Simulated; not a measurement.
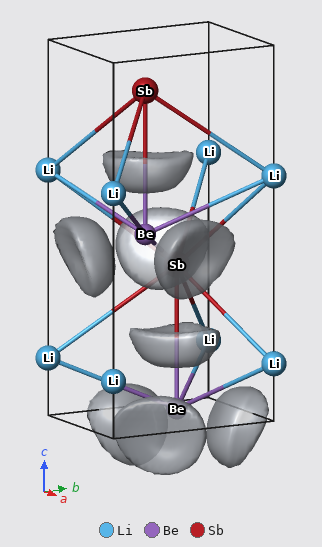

*LiBeSb. Isosurface of the ELF at 0.65 (grey), seen slightly off an axis. Core shells and regions of very low density are left out. Sticks mark near contacts.*

Space group P6₃mc.

All numbers below come from an electronic-structure code, DFT PBE, scalar-relativistic, plane waves, PAW.

Core electrons are frozen (PAW), and the valence fields are smoothed inside the atomic spheres.

Q: Identify the bonds, lone pairs and shells in this picture.

A: At this value the surface marks out eight regions between bonded Be–Sb atoms (shared pairs), counted in one cell of 6 atoms. Any copies at cell faces, edges or corners count once. Along the contacts the grid gives the following. Be–Sb (2.53 Å): the ELF peaks at about 0.85 between the atoms. Li–Be (2.60 Å): the ELF is about 0.30 at the midpoint.

Q: Does the calculation give a band gap?

A: It is gapped, with a Kohn–Sham gap of 0.92 eV on the k-point mesh, an upper bound to the gap of this method.

A run of the PBE cell relaxation behind this (6 atoms in its input) took 26 s (wall time) on one thread of Intel Xeon 6975P-C (Granite Rapids). The host was shared with other jobs. The program was a development build.
